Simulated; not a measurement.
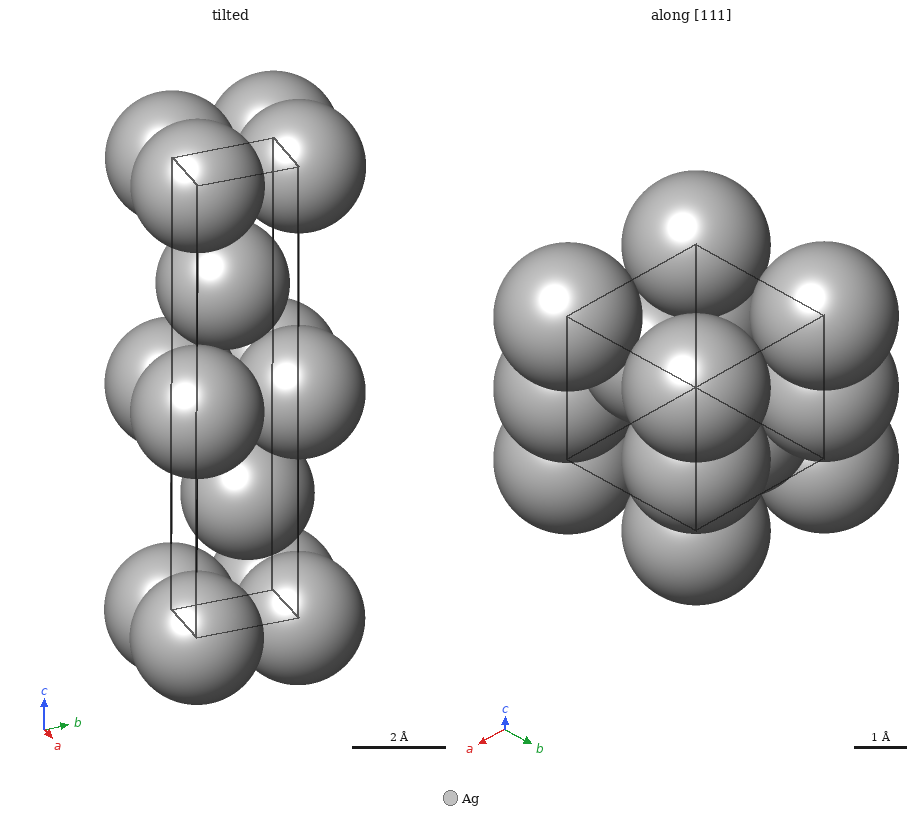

Space-filling representation of a periodic structure, projected slightly off an axis and along [111]. The wireframe shows the unit cell. Cell: a = 2.886 Å, b = 2.874 Å, c = 10.000 Å, α = 89.79°, β = 89.43°, γ = 119.57°.

In words:

The element is silver. Strictly the space group is P-1 (No. 2, within 0.01 Å). It is a distorted form of a primitive hexagonal structure, space group P6_3/mmc (No. 194) within 0.25 Å: double hexagonal close-packed (α-La type). The cell holds four atoms. Each Ag is bonded to twelve Ag at about 2.9 to 3.0 Å.

It goes back to a structure as deposited in the Crystallography Open Database. The cell was then strained or its atoms displaced on purpose. The program was used for an electronic-structure calculation on it.

The run behind this (4 atoms in its input) took 59 s on one thread of Intel Xeon Platinum 8259CL (Skylake/Cascade Lake), with a peak memory of 1 GiB. The host was shared, and the program was a development build.
